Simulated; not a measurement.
# GeSe (P1): convergence with cutoff

Aim: find how far cutoff must go before the results for GeSe settle, at PBEsol. This setting moves, with any that are tied to it; all else stays.

Everything below comes from runs of the program. Logs are shortened: lines on timing, memory, paths and dates and some standing lists are left out, and cuts for length are marked.

### Step 1. The cell of the first run

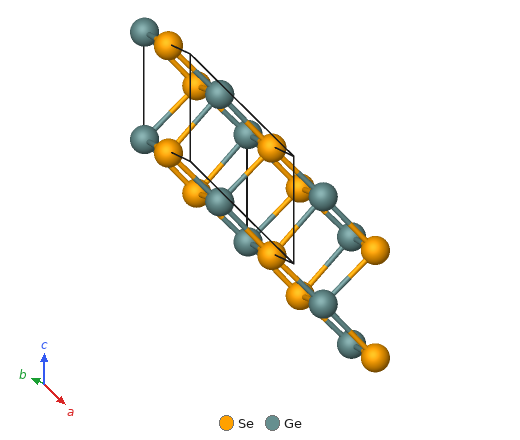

The structure, seen slightly off an axis (selenium orange, germanium teal).

The cell comes from a database or a generator and needn't be the stable form of this composition.

The cell isn't the ideal one: atoms moved at random, drawn with an rms of 0.1 Å.

### Step 2. With cutoff 80 eV

Input file input.yaml:

```yaml
crystal:
  lattice:
    - [0.0, 2.8084536552, 2.8084536552]
    - [2.8084536552, 0.0, 2.8084536552]
    - [2.8084536552, 2.8084536552, 0.0]
  atoms:
    - { symbol: Se, position: [0.486463, 0.533799, 0.499591] }
    - { symbol: Ge, position: [0.010736, 0.011278, -0.005956] }
kpoints:
  mp_grid: { grid: [5, 5, 5] }
scf:
  occupations: { method: fermi_dirac, width: 0.05 }
hamiltonian:
  xc: pbesol
  pseudopotentials: { kind: all_electron, lapw: { basis_error: 0.001 } }
output:
  forces: true
  stress: true
  eigenvalues: true
basis:
  ecutwfc: 80
```

Potentials or basis: all-electron LAPW, scalar-relativistic.

Command:

```bash
$ dft run input.yaml --threads 1 --pin off --max-ram 3072MiB --backend cpu --events-out ev --progress --plain --runs-dir out
```

Output:

```text
Warning: RAYON_NUM_THREADS=1 ignored (pool sized by the plan → 1); use --threads N
LAPW: plane waves up to 4.582 Å⁻¹, error target 1.0e-3 eV per atom; small_component_spin mean_spin; the cutoff is typed (target and bands ask for 229.9 eV, largest radius times wave number 6.4, largest estimated error of a free atom 2.1e-1 eV); Ge in spheres of 1.387 Å, 22 of its electrons in bands, Dirac shells []; Se in spheres of 1.343 Å, 24 of its electrons in bands, Dirac shells [] (how accurate: hamiltonian.pseudopotentials.lapw.basis_error, Limitations)
Engine: dft, x86_64-unknown-linux-gnu
Pseudopotentials: kind: all_electron
Pseudopotential: Se, LAPW, valence charge 24, lapw/all_electron/scalar/gaussian/Se, Koelling and Harmon's equation, gaussian nucleus
Pseudopotential: Ge, LAPW, valence charge 22, lapw/all_electron/scalar/gaussian/Ge, Koelling and Harmon's equation, gaussian nucleus
Functional definition: PBEsol
  exchange = pbesol_x
  correlation = pbesol_c
Crystal: 2 atoms, lattice volume = 44.303 Å³
Basis set: ecut = 79.99999999999999 eV, 65 PW (Γ), exchange–correlation at level 2
Bands: 28, of which v1, the nominal top of the filled ones, is band 23 counted from 1 (22 counted from 0)
Symmetry: 1 space group operations
Space group: P1 (ITA 1), of the structure as read, at distance tolerance 3.5e-5 Å
k-points: 63 of 125 (time reversal used)
Non-local potential: Se, projectors of the file, none
Non-local potential: Ge, projectors of the file, none
Initial density: superposition of atomic densities (chi_scale 0.1, normalization cell, long waves kept (reshape's long-wave potential 0.00 eV rms))
Initial wavefunctions: plane waves of lowest kinetic energy (no species holds an atomic orbital)
Functional: x = pbesol(κ = 0.804, μ = 0.12345679012345678), c = pbesol(β = 0.046)
iter 1 solved again at ethr=5.52e-4 eV; its pass at ethr=1.00e-1 eV (dr2=2.54e-1 eV) is discarded
SCF iter   1: F=—  HF=-123155.955028 eV  |F-HF|=—  |Δ(HF+E_count)|=         —  Δρ=1.78e-2  dr2=2.54e-1  ethr=5.52e-4  ⟨swp⟩=2.1  Hψ=11106  notcnv=0
preconditioner: auto → none  [insulator: Δε(μ)=1.161 eV  Ē_g=20.337 eV  σ=0.050 eV  W_gap=1.00  n_scr=14 (ndim 8)  ℏωp=24.9 eV  f_vac=0.032  D(μ)=0.00/eV (n_scr^D=0)  ε∞_Penn≈2.5]
iter 2 solved again at ethr=2.47e-5 eV; its pass at ethr=5.52e-4 eV (dr2=1.13e-2 eV) is discarded
SCF iter   2: F=—  HF=-123155.889899 eV  |F-HF|=—  |Δ(HF+E_count)|=   6.51e-2  Δρ=5.57e-3  dr2=1.13e-2  ethr=2.47e-5  ⟨swp⟩=2.0  Hψ=9136  notcnv=0
SCF iter   3: F=—  HF=-123155.881624 eV  |F-HF|=—  |Δ(HF+E_count)|=   8.27e-3  Δρ=3.29e-3  dr2=4.57e-3  ethr=2.47e-5  ⟨swp⟩=2.0  Hψ=5237  notcnv=0
SCF iter   4: F=—  HF=-123155.882069 eV  |F-HF|=—  |Δ(HF+E_count)|=   4.44e-4  Δρ=9.49e-4  dr2=3.44e-4  ethr=9.94e-6  ⟨swp⟩=2.0  Hψ=5229  notcnv=0
SCF iter   5: F=—  HF=-123155.882043 eV  |F-HF|=—  |Δ(HF+E_count)|=   2.58e-5  Δρ=1.36e-4  dr2=6.76e-6  ethr=7.47e-7  ⟨swp⟩=2.0  Hψ=5229  notcnv=0
SCF iter   6: F=—  HF=-123155.882042 eV  |F-HF|=—  |Δ(HF+E_count)|=   7.74e-7  Δρ=2.65e-5  dr2=3.41e-7  ethr=1.47e-8  ⟨swp⟩=2.0  Hψ=5229  notcnv=0
SCF iter   7: F=-123155.882042 eV  HF=-123155.882042 eV  |F-HF|=5.57e-9  |Δ(HF+E_count)|=   1.57e-8  Δρ=3.97e-6  dr2=5.07e-9  ethr=7.41e-10  ⟨swp⟩=2.1  Hψ=5233  notcnv=0
SCF 1 converged in 7 iterations: F = -123155.882042 eV  dr2 = 5.07e-9
the basis misses lapw.basis_error, or isn't shown to meet it; the report's basis errors tell why
SCF converged after 7 iterations
Free energy (F): -123155.882042 eV
Harris-Foulkes:  -123155.882042 eV  (|F-HF|=5.57e-9)
Internal energy: -123155.882035 eV  (E = F + TS)
E sigma→0 (E₀):  -123155.882038 eV
Entropy (-TS):   -0.000008 eV (-0.004 meV/atom)
Fermi energy:    10.744198 eV
--- Per-component energies (eV) ---
  E_band       = -2603.715178
  E_kinetic    = 125906.410705
  E_xc         = -4476.898718
  E_electrostatic = -244585.394021  (all electrons and nuclei)
  E_smearing   = -0.000008  (= −TS)
  E_closure    = 0.000000  (closes the sum)
  E_atoms      = -123146.885920  (free atoms, spherical and without spin; not in F)
  Σ components = -123155.882042   (vs F -123155.882042, Δ=0.00e0)
  Basis errors (estimates in eV, not in F): energy 1.3e-1 per atom: plane waves 1.3e-1 (1.0e-1 summed), levels above the bands 4.1e-53, relativity 2.1e-8, radial functions 3.4e-5, core shells 1.4e-10; eigenvalues (radial functions only) 1.7e-6; not estimated: angular momenta, meshes, grids; target (lapw.basis_error) 1.0e-3, missed at the typed basis.ecutwfc; muffin-tin radii Ge 1.387 Å, Se 1.343 Å
--- Forces (eV/Å), atoms counted from 1 ---
  atom   1  Se     0.11064861    -0.07450031    -0.00703059
  atom   2  Ge    -0.11064894     0.07450062     0.00703063
  max |Σ_I F_I| component: 3.27e-7 eV/Å
--- Stress (GPa, compression-positive) ---
       -0.006097      -0.133400      -0.012500
       -0.133400      -0.060377       0.008348
       -0.012500       0.008348      -0.106380
  P = ⅓ Tr σ = -0.0576 GPa (-0.576 kbar)
--- Band table (eV; the first three rows and the last of 63) ---
  k-point 0: bands = ["-197.4290", "-153.2224", "-137.0954", "-137.0934", "-137.0932", "-100.5355", "-100.5347", "-100.5333", "-37.5215", "-37.5202", "-37.5173", "-37.5171", "-37.5157", "-14.4740", "-14.4730", "-14.4675", "-14.4665", "-14.4661", "-4.3685", "5.0923", "8.2405", "8.2781", "8.2830", "14.5635", "14.5763", "14.6765", "16.5190", "16.6101"]
  k-point 1: bands = ["-197.4290", "-153.2224", "-137.0954", "-137.0934", "-137.0932", "-100.5355", "-100.5347", "-100.5332", "-37.5207", "-37.5196", "-37.5184", "-37.5167", "-37.5152", "-14.4726", "-14.4717", "-14.4694", "-14.4639", "-14.4635", "-3.9821", "3.5127", "8.2868", "8.3023", "9.1895", "13.0322", "13.0837", "13.1767", "16.6970", "17.5423"]
  k-point 2: bands = ["-197.4290", "-153.2224", "-137.0954", "-137.0934", "-137.0932", "-100.5355", "-100.5347", "-100.5333", "-37.5226", "-37.5219", "-37.5179", "-37.5174", "-37.5168", "-14.4768", "-14.4759", "-14.4672", "-14.4665", "-14.4655", "-3.1044", "1.4271", "8.4196", "8.4392", "10.1347", "11.3026", "11.4872", "11.5175", "18.7354", "20.3074"]
  k-point 62: bands = ["-197.4290", "-153.2224", "-137.0954", "-137.0935", "-137.0932", "-100.5355", "-100.5347", "-100.5333", "-37.5222", "-37.5210", "-37.5192", "-37.5192", "-37.5158", "-14.4782", "-14.4765", "-14.4676", "-14.4660", "-14.4648", "-2.7449", "1.4657", "6.0747", "7.8225", "8.8432", "12.2959", "12.3797", "14.8334", "18.3538", "19.3840"]
```

It took 12 s on 1 thread of Intel Xeon Platinum 8375C at 2.90GHz (Ice Lake), shared host; peak memory 0.32 GiB.

Results:

* Free energy: -123155.8820 eV
* Pressure: -0.1 GPa
* Largest force: 0.134 eV/Å
* Band gap on the k mesh: 1.02 eV, indirect (least direct gap 1.03 eV)

### Step 3. With cutoff 110 eV

input.yaml: that of step 2 with these lines changed.

```diff
@@ -20,2 +20,2 @@
 basis:
-  ecutwfc: 80
+  ecutwfc: 110
```

Potentials or basis: all-electron LAPW, scalar-relativistic.

Command:

```bash
$ dft run input.yaml --threads 1 --pin off --max-ram 3072MiB --backend cpu --events-out ev --progress --plain --runs-dir out
```

Run time: 9.7 s. Hardware: 1 thread of Intel Xeon Platinum 8375C at 2.90GHz (Ice Lake), shared host; peak memory 0.32 GiB.

What came out:

```
Free energy            : -123156.0757 eV
Pressure               : -1.3 GPa
Largest force          : 0.133 eV/Å
Band gap on the k mesh : 1.02 eV, indirect (least direct gap 1.03 eV)
```

### Step 4. With cutoff 140 eV

input.yaml: that of step 3 with these lines changed.

```diff
@@ -20,2 +20,2 @@
 basis:
-  ecutwfc: 110
+  ecutwfc: 140
```

Command:

```bash
$ dft run input.yaml --threads 1 --pin off --max-ram 3072MiB --backend cpu --events-out ev --progress --plain --runs-dir out
```

It took 11 s on 1 thread of Intel Xeon Platinum 8375C at 2.90GHz (Ice Lake), shared host; peak memory 0.33 GiB.

What came out:

```yaml
Free_energy: -123156.1247 eV
Pressure: -1.7 GPa
Largest_force: 0.131 eV/Å
Band_gap_on_the_k_mesh: 1.02 eV, indirect (least direct gap 1.03 eV)
```

### Step 5. With cutoff 180 eV

input.yaml: that of step 4 with these lines changed.

```diff
@@ -20,2 +20,2 @@
 basis:
-  ecutwfc: 140
+  ecutwfc: 180
```

Command:

```bash
$ dft run input.yaml --threads 1 --pin off --max-ram 3072MiB --backend cpu --events-out ev --progress --plain --runs-dir out
```

Run time: 13 s. Hardware: 1 thread of Intel Xeon Platinum 8375C at 2.90GHz (Ice Lake), shared host; peak memory 0.34 GiB.

What came out:

```
Free energy            : -123156.1391 eV
Pressure               : -1.8 GPa
Largest force          : 0.131 eV/Å
Band gap on the k mesh : 1.02 eV, indirect (least direct gap 1.03 eV)
```

### Step 6. With cutoff 230 eV

input.yaml: that of step 5 with these lines changed.

```diff
@@ -20,2 +20,2 @@
 basis:
-  ecutwfc: 180
+  ecutwfc: 230
```

Potentials or basis: all-electron LAPW, scalar-relativistic.

Command:

```bash
$ dft run input.yaml --threads 1 --pin off --max-ram 3072MiB --backend cpu --events-out ev --progress --plain --runs-dir out
```

Wall time 22 s (1 thread of Intel Xeon Platinum 8375C at 2.90GHz (Ice Lake), shared host); peak memory 0.36 GiB.

Results:

| Property | Result |
| --- | --- |
| Free energy | -123156.1422 eV |
| Pressure | -1.8 GPa |
| Largest force | 0.131 eV/Å |
| Band gap on the k mesh | 1.02 eV, indirect (least direct gap 1.03 eV) |

### Step 7. With cutoff 290 eV

input.yaml: that of step 6 with these lines changed.

```diff
@@ -20,2 +20,2 @@
 basis:
-  ecutwfc: 230
+  ecutwfc: 290
```

Command:

```bash
$ dft run input.yaml --threads 1 --pin off --max-ram 3072MiB --backend cpu --events-out ev --progress --plain --runs-dir out
```

It took 25 s on 1 thread of Intel Xeon Platinum 8375C at 2.90GHz (Ice Lake), shared host; peak memory 0.41 GiB.

What came out:

| Property | Result |
| --- | --- |
| Free energy | -123156.1426 eV |
| Pressure | -1.8 GPa |
| Largest force | 0.131 eV/Å |
| Band gap on the k mesh | 1.02 eV, indirect (least direct gap 1.03 eV) |

### Step 8. With cutoff 360 eV

input.yaml: that of step 7 with these lines changed.

```diff
@@ -20,2 +20,2 @@
 basis:
-  ecutwfc: 290
+  ecutwfc: 360
```

Command:

```bash
$ dft run input.yaml --threads 1 --pin off --max-ram 3072MiB --backend cpu --events-out ev --progress --plain --runs-dir out
```

Wall time 34 s (1 thread of Intel Xeon Platinum 8375C at 2.90GHz (Ice Lake), shared host); peak memory 0.49 GiB.

What came out:

```
Free energy            : -123156.1427 eV
Pressure               : -1.8 GPa
Largest force          : 0.131 eV/Å
Band gap on the k mesh : 1.02 eV, indirect (least direct gap 1.03 eV)
```

### Step 9. With cutoff 450 eV

input.yaml: that of step 8 with these lines changed.

```diff
@@ -20,2 +20,2 @@
 basis:
-  ecutwfc: 360
+  ecutwfc: 450
```

Potentials or basis: all-electron LAPW, scalar-relativistic.

Command:

```bash
$ dft run input.yaml --threads 1 --pin off --max-ram 3072MiB --backend cpu --events-out ev --progress --plain --runs-dir out
```

Run time: 46 s. Hardware: 1 thread of Intel Xeon Platinum 8375C at 2.90GHz (Ice Lake), shared host; peak memory 0.58 GiB.

The run converged. Its results:

| Item | Value |
| --- | --- |
| Free energy | -123156.1427 eV |
| Pressure | -1.8 GPa |
| Largest force | 0.131 eV/Å |
| Band gap on the k mesh | 1.02 eV, indirect (least direct gap 1.03 eV) |

### Step 10. With cutoff 560 eV

input.yaml: that of step 9 with these lines changed.

```diff
@@ -20,2 +20,2 @@
 basis:
-  ecutwfc: 450
+  ecutwfc: 560
```

Command:

```bash
$ dft run input.yaml --threads 1 --pin off --max-ram 3072MiB --backend cpu --events-out ev --progress --plain --runs-dir out
```

Wall time 87 s (1 thread of Intel Xeon Platinum 8375C at 2.90GHz (Ice Lake), shared host); peak memory 0.74 GiB.

The run converged. Its results:

* Free energy: -123156.1427 eV
* Pressure: -1.8 GPa
* Largest force: 0.131 eV/Å
* Band gap on the k mesh: 1.02 eV, indirect (least direct gap 1.03 eV)

### Step 11. Summary

| cutoff | energy less the tightest run, at zero smearing (meV/atom) | pressure (GPa) | largest force (eV/Å) | SCF cycles | CPU time (s) | peak memory (GiB) |
| --- | --- | --- | --- | --- | --- | --- |
| 80 eV | 130.33 | -0.06 | 0.134 | 7 | 12 | 0.32 |
| 110 eV | 33.52 | -1.33 | 0.133 | 7 | 9.7 | 0.32 |
| 140 eV | 8.98 | -1.68 | 0.131 | 7 | 11 | 0.33 |
| 180 eV | 1.80 | -1.79 | 0.131 | 7 | 13 | 0.34 |
| 230 eV | 0.26 | -1.81 | 0.131 | 7 | 22 | 0.36 |
| 290 eV | 0.03 | -1.82 | 0.131 | 7 | 25 | 0.41 |
| 360 eV | 0.01 | -1.82 | 0.131 | 7 | 34 | 0.49 |
| 450 eV | 0.00 | -1.82 | 0.131 | 7 | 46 | 0.58 |
| 560 eV | 0.00 | -1.82 | 0.131 | 7 | 87 | 0.74 |

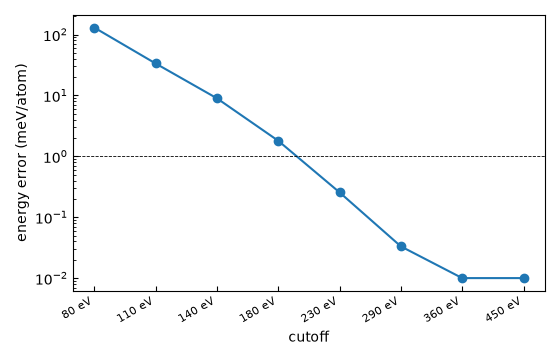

Size of the energy error against the tightest run, which is left out; errors under 0.01 meV/atom are drawn at 0.01, and the dashed line marks 1 meV/atom.

Against the tightest run, the energy stays within 1 meV/atom from 230 eV on; the pressure stays within 0.1 GPa from 180 eV on; the largest force stays within 0.005 eV/Å from 80 eV on. The tightest run that finished is the yardstick and may itself not be fully converged.

Caveats: an odd mesh through Γ misses points on the zone boundary, where band edges often lie.
